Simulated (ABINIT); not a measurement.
## In: optical-spectrum calculation (part 1 of 2)

The run: optical-spectrum calculation of In (Im-3m, 1 atom in the cell). Method and program: Kohn-Sham DFT of a periodic cell, LDA, PseudoDojo NC SR LDA v0.4.1 standard, no spin polarisation (ABINIT 10.8.3).

The structure derives from a Materials Project entry.

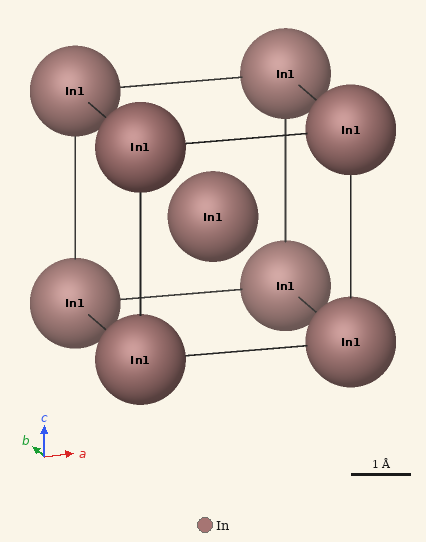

*The input geometry (spheres-only view of the cell 2 times as large as that of the calculation, set on its symmetry axes, seen slightly off an axis; atoms are numbered from 1 in the order of the input). An atom can appear more than once, as a periodic image.*

Key numbers

- outcome: converged
- space group (tolerance 0.01 Å): Im-3m (229)
- electrons treated: 13
- free energy: −1802.6965 eV
- Fermi energy: 6.088 eV
- pressure: −2.97 GPa
- largest force (length of the vector): under 0.001 eV/Å
- hardware: 1 thread of Arm Neoverse V2, 24 GiB of memory available, shared host
- wall time: 3.1 min
- peak memory: 1.9 GiB

Notes

Points of doubt noted for this run: no intraband term.

Input file
```
# Datasets
ndtset 3

# Pseudopotentials
pp_dirpath "./"
pseudos "In.upf"

# Structure
acell 6.1616964885 6.1616964885 6.1616964885
rprim
    -0.5773502692     0.5773502692     0.5773502692
     0.5773502692    -0.5773502692     0.5773502692
     0.5773502692     0.5773502692    -0.5773502692
ntypat 1
znucl 49
natom 1
typat 1
xred
            0.0            0.0            0.0

# Plane-wave basis
ecut 952.398519 eV

# k points
ngkpt 12 12 12
nshiftk 2
shiftk
     0.2500000000     0.2500000000     0.2500000000
    -0.2500000000    -0.2500000000    -0.2500000000
istwfk *1

# Exchange and correlation
ixc 7

# Bands and occupations
occopt 3
tsmear 0.00367493

# SCF cycle
nstep 80

# Output
iomode 3
prteig 0
prtebands 0

# Dataset 1: ground state
nband1 11
tolvrs1 1.0e-12
prtden1 1
prtwf1 0
kptopt1 1

# Dataset 2: empty bands at fixed density
iscf2 -3
getden2 1
nband2 18
nbdbuf2 4
tolwfr2 1.0e-12
nstep2 120
prtden2 0
kptopt2 1

# Dataset 3: wave functions and velocity matrix elements in the full zone
optdriver3 8
wfk_task3 "wfk_optics_fullbz"
getwfk3 2
nband3 14
kptopt3 1
prtevk3 1
inclvkb3 2
```

File optic.abi
```
&FILES
 ddkfile_1 = 'runo_DS3_1_EVK.nc',
 ddkfile_2 = 'runo_DS3_2_EVK.nc',
 ddkfile_3 = 'runo_DS3_3_EVK.nc',
 wfkfile = 'runo_DS3_WFK.nc'
/
&PARAMETERS
 broadening = 0.005512,
 domega = 0.002,
 maxomega = 0.8,
 scissor = 0.000000,
 tolerance = 0.002
/
&COMPUTATIONS
 num_lin_comp = 1,
 lin_comp = 11,
 num_nonlin_comp = 0
/
```

Launched with:
```bash
abinit run.abi > log 2>&1
optic optic.abi > optic.log 2>&1
```

Output
```
.Version 10.8.3 of ABINIT
 DATASET    1 : space group Im -3 m (#229); Bravais cI (body-center cubic)
================================================================================
 Values of the parameters that define the memory need for DATASET  1.
     intxc =       0    ionmov =       0      iscf =       7    lmnmax =       6
     lnmax =       6     mgfft =      36  mpssoang =       3    mqgrid =    3001
     natom =       1  nloc_mem =       1    nspden =       1   nspinor =       1
    nsppol =       1      nsym =      48    n1xccc =    2501    ntypat =       1
    occopt =       3   xclevel =       1
       mpw =        1803          nfft =       46656          nkpt =         112
================================================================================
================================================================================

 DATASET    2 : space group Im -3 m (#229); Bravais cI (body-center cubic)
================================================================================
 Values of the parameters that define the memory need for DATASET  2.
     intxc =       0    ionmov =       0      iscf =      -3    lmnmax =       6
     lnmax =       6     mgfft =      36  mpssoang =       3    mqgrid =    3001
     natom =       1  nloc_mem =       1    nspden =       1   nspinor =       1
    nsppol =       1      nsym =      48    n1xccc =    2501    ntypat =       1
    occopt =       3   xclevel =       1
       mpw =        1803          nfft =       46656          nkpt =         112
================================================================================
================================================================================

 DATASET    3 : space group Im -3 m (#229); Bravais cI (body-center cubic)
================================================================================
 Values of the parameters that define the memory need for DATASET  3.
     intxc =       0    ionmov =       0      iscf =       7    lmnmax =       6
     lnmax =       6     mgfft =      36  mpssoang =       3    mqgrid =    3001
     natom =       1  nloc_mem =       1    nspden =       1   nspinor =       1
    nsppol =       1      nsym =      48    n1xccc =    2501    ntypat =       1
    occopt =       3   xclevel =       1
       mpw =        1803          nfft =       46656          nkpt =         112
================================================================================
================================================================================

--------------------------------------------------------------------------------
------------- Echo of variables that govern the present computation ------------
--------------------------------------------------------------------------------
 -outvars: echo values of preprocessed input variables --------
            acell      6.1616964885E+00  6.1616964885E+00  6.1616964885E+00 Bohr
              amu      1.14820000E+02
             ecut      3.50000000E+01 Hartree
           getden1          0
           getden2          1
           getden3          0
           getwfk1          0
           getwfk2          0
           getwfk3          2
             iscf1          7
             iscf2         -3
             iscf3          7
              ixc           7
           jdtset        1    2    3
                       outvar_i_n : Printing only first  50 k-points.
         kptrlatt       12    0   12      0   12   12    -12  -12    0
          kptrlen      8.53789710E+01
            natom           1
            nband1         11
            nband2         18
            nband3         14
           nbdbuf1          0
           nbdbuf2          4
           nbdbuf3          0
           ndtset           3
            ngfft          36      36      36
             nkpt         112
            nstep1         80
            nstep2        120
            nstep3         80
             nsym          48
           ntypat           1
                       prtocc : prtvol=0, do not print more k-points.
                       prtocc : prtvol=0, do not print more k-points.
                       prtocc : prtvol=0, do not print more k-points.
           occopt           3
        optdriver1          0
        optdriver2          0
        optdriver3          8
           prtden1          1
           prtden2          0
           prtden3          1
        prtebands           0
           prteig           0
           prtevk1          0
           prtevk2          0
           prtevk3          1
            prtwf1          0
            prtwf2          1
            prtwf3          1
            rprim     -5.7735026920E-01  5.7735026920E-01  5.7735026920E-01
                       5.7735026920E-01 -5.7735026920E-01  5.7735026920E-01
                       5.7735026920E-01  5.7735026920E-01 -5.7735026920E-01
           shiftk      5.00000000E-01  5.00000000E-01 -5.00000000E-01
          spgroup         229
           tolvrs1     1.00000000E-12
           tolvrs2     0.00000000E+00
           tolvrs3     0.00000000E+00
           tolwfr1     0.00000000E+00
           tolwfr2     1.00000000E-12
           tolwfr3     0.00000000E+00
           tsmear      3.67493000E-03 Hartree
            typat      1
         wfk_task1          0
         wfk_task2          0
         wfk_task3          7
                       outvars : Printing only first  50 k-points.
            znucl       49.00000

================================================================================

 chkinp: Checking input parameters for consistency, jdtset=   1.

 chkinp: Checking input parameters for consistency, jdtset=   2.

 chkinp: Checking input parameters for consistency, jdtset=   3.

================================================================================
== DATASET  1 ==================================================================

--- !DatasetInfo
iteration_state: {dtset: 1, }
dimensions: {natom: 1, nkpt: 112, mband: 11, nsppol: 1, nspinor: 1, nspden: 1, mpw: 1803, }
cutoff_energies: {ecut:  35.0, pawecutdg:  -1.0, }
electrons: {nelect:   1.30000000E+01, charge:   0.00000000E+00, occopt:   3.00000000E+00, tsmear:   3.67493000E-03, }
meta: {optdriver: 0, ionmov: 0, optcell: 0, iscf: 7, paral_kgb: 0, }
...

 Exchange-correlation functional for the present dataset will be:
  LDA: Perdew-Wang 92 LSD fit to Ceperley-Alder data - ixc=7
  J.P.Perdew and Y.Wang, PRB 45, 13244 (1992)

 Real(R)+Recip(G) space primitive vectors, cartesian coordinates (Bohr,Bohr^-1):
 R(1)= -3.5574571  3.5574571  3.5574571  G(1)=  0.0000000  0.1405498  0.1405498
 R(2)=  3.5574571 -3.5574571  3.5574571  G(2)=  0.1405498  0.0000000  0.1405498
 R(3)=  3.5574571  3.5574571 -3.5574571  G(3)=  0.1405498  0.1405498  0.0000000
 Unit cell volume ucvol=  1.8008561E+02 bohr^3
 Angles (23,13,12)=  1.09471221E+02  1.09471221E+02  1.09471221E+02 degrees

 getcut: wavevector=  0.0000  0.0000  0.0000  ngfft=  36  36  36
         ecut(hartree)=     35.000   => boxcut(ratio)=   2.19383

--- Pseudopotential description ------------------------------------------------
- pspini: atom type   1  psp file is ./In.upf
  49.00000  13.00000  180309                  znucl, zion, pspdat
12 -1012 2 -1 1894                            pspcod,pspxc,lmax,lloc,mmax
     nproj     2     2     2

   3.28153314E+02                                ecore*ucvol(ha*bohr**3)
--------------------------------------------------------------------------------

================================================================================

--- !BeginCycle
iteration_state: {dtset: 1, }
solver: {iscf: 7, nstep: 80, nline: 4, wfoptalg: 0, }
tolerances: {tolvrs: 1.00E-12, }
...

     iter   Etot(hartree)      deltaE(h)  residm     vres2
 ETOT  1  -66.149030535383    -6.615E+01 6.080E-01 9.622E-01
 ETOT  2  -66.247332753181    -9.830E-02 1.696E-02 3.187E+00
 ETOT  3  -66.246908396651     4.244E-04 3.264E-03 5.532E+00
 ETOT  4  -66.247856290793    -9.479E-04 2.483E-03 9.036E-02
 ETOT  5  -66.247873735661    -1.744E-05 2.153E-03 1.242E-03
 ETOT  6  -66.247873963261    -2.276E-07 2.396E-03 8.183E-07
 ETOT  7  -66.247873963315    -5.360E-11 1.370E-03 1.240E-06
 ETOT  8  -66.247873963530    -2.152E-10 1.735E-03 1.858E-09
 ETOT  9  -66.247873963528     1.350E-12 6.720E-04 1.918E-11
 ETOT 10  -66.247873963528     5.684E-13 6.003E-04 1.482E-14

 At SCF step   10       vres2   =  1.48E-14 < tolvrs=  1.00E-12 =>converged.

 Cartesian components of stress tensor (hartree/bohr^3)
  sigma(1 1)=  1.00828719E-04  sigma(3 2)=  0.00000000E+00
  sigma(2 2)=  1.00828719E-04  sigma(3 1)=  0.00000000E+00
  sigma(3 3)=  1.00828719E-04  sigma(2 1)=  0.00000000E+00
```
